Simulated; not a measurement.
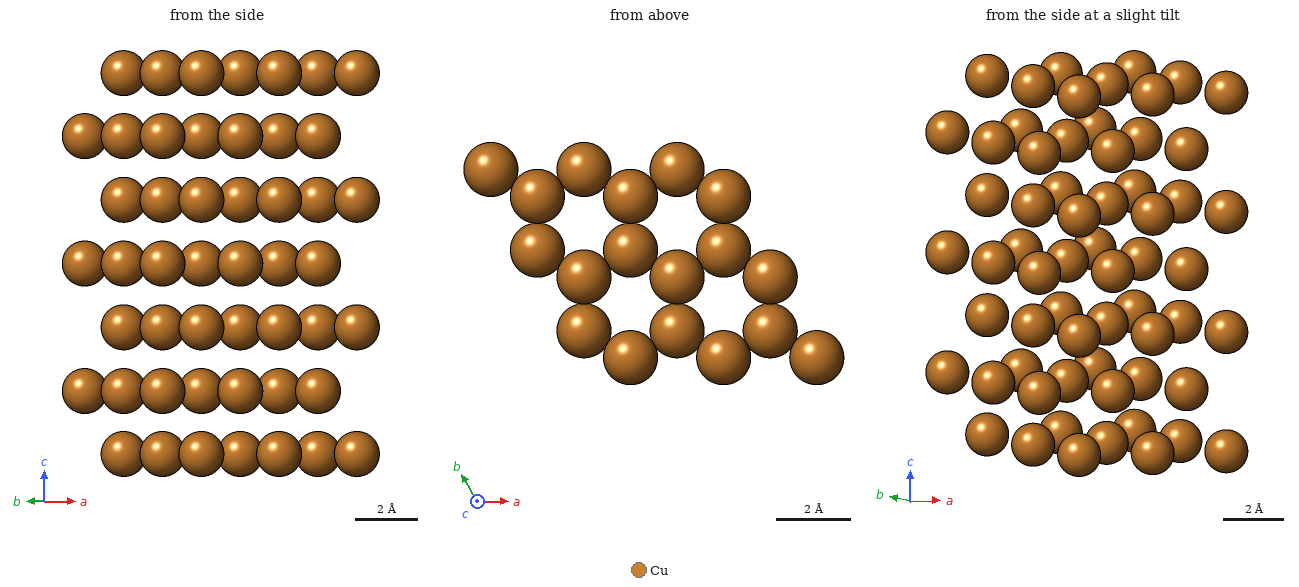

A spheres-only picture of a periodic slab, seen from the side, from above and from the side at a slight tilt. The surface normal points up in side views; the vacuum is left out. 3×3 cells are drawn in the plane, with atoms at the edges repeated.

The cell holds 7 Cu. The slab was cut from bulk Cu (P6_3/mmc).

How far does the slab extend along the normal?

About 12 Å from the lowest to the highest atom.

Count the planes and say what each contains, starting at the top.

Seven planes: Cu / Cu / Cu / Cu / Cu / Cu / Cu.

Name the surface by its Miller indices.

(0 0 1).

Method used: DFT PBEsol, scalar-relativistic, plane waves, PAW. It ran with plane waves up to 420 eV, k-grid 15×15×1, Gaussian smearing of 0.1 eV, no spin polarisation.

What is the work function on either side?

4.94 eV on both faces.

Origin of the cell: a structure based on an entry of the Materials Project, from which, or from its relaxed cell, a slab was cut. The atoms were relaxed in a fixed cell with DFT PBEsol, scalar-relativistic, plane waves, PAW.

Time and hardware: the PBEsol relaxation behind this (7 atoms in its input) took 2.9 min on one thread (processor not recorded). Launch command: `dft run input.yaml --threads 1 --pin off --max-ram 3072MiB --backend cpu --events-out ev --progress --plain --runs-dir out`. The program was a development build.
